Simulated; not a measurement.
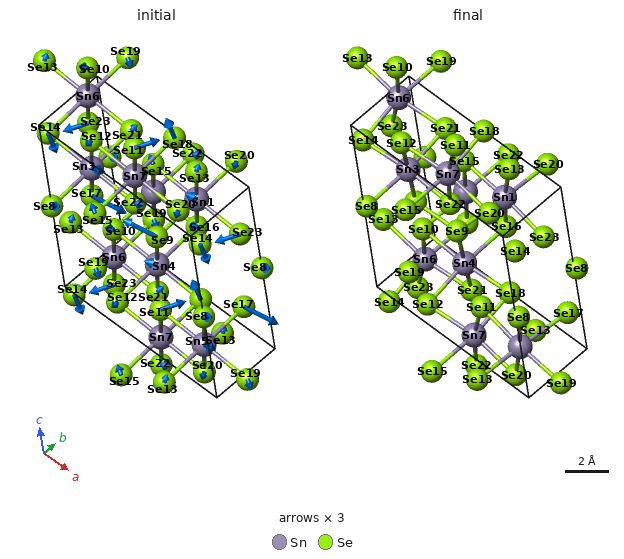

The structure of a defect cell of composition Sn7Se16 before (left) and after (right) a relaxation, at one scale. The blue arrows give the displacements, 3 times their true length.

Style: ball-and-stick. Shown: the cell of the calculation (origin shifted), slightly off an axis.

Case: Sn vacancy after atom 3 has jumped, atoms relaxed.

These are results of DFT PBE+D3(BJ), scalar-relativistic, plane waves, PAW, not measurements. (plane-wave cutoff 420 eV; k-point mesh 4 × 4 × 4; occupations gaussian; smearing width 0.05 eV; no spin polarisation; atoms relaxed in a fixed cell; force threshold 0.02 eV/Å; at most 50 steps)

### Describe what moved and what it gained.

The run was cut off at its time limit before the relaxation converged, so the last structure is only a point on the way. The largest moves, 0.62 Å, are those of Se atoms. Largest moves by element: Se 0.62 Å, Sn 0.24 Å. The lattice vectors keep their values. Among the contacts that change: Se–Se 3.590 → 2.403 Å, Se–Se 3.839 → 3.279 Å, Se–Sn 2.730 → 2.879 Å, Se–Sn 2.730 → 2.677 Å. New near contacts form: Se–Se (3.59 → 2.40 Å). Among the angles between lasting bonds that change: Se–Sn–Se 90.6° → 78.6°, Se–Sn–Se 180.0° → 169.3°, Se–Sn–Se 180.0° → 170.7°. The energy falls by 1.121 eV per cell of the calculation in 7 geometry steps. Largest force component: 0.45 eV/Å at the start, 0.025 eV/Å at the end.

Timing: the PBE+D3(BJ) relaxation behind this (23 atoms in its input) was stopped at its time limit after 4.9 min of wall time on 4 threads of Intel Xeon 6975P-C (Granite Rapids), with a peak memory of 4 GiB. The command was `dft run input.yaml --threads 4 --pin off --max-ram 9216MiB --backend cpu --events-out ev --progress --plain --runs-dir out`. The host was shared with other jobs. The program was a development build.
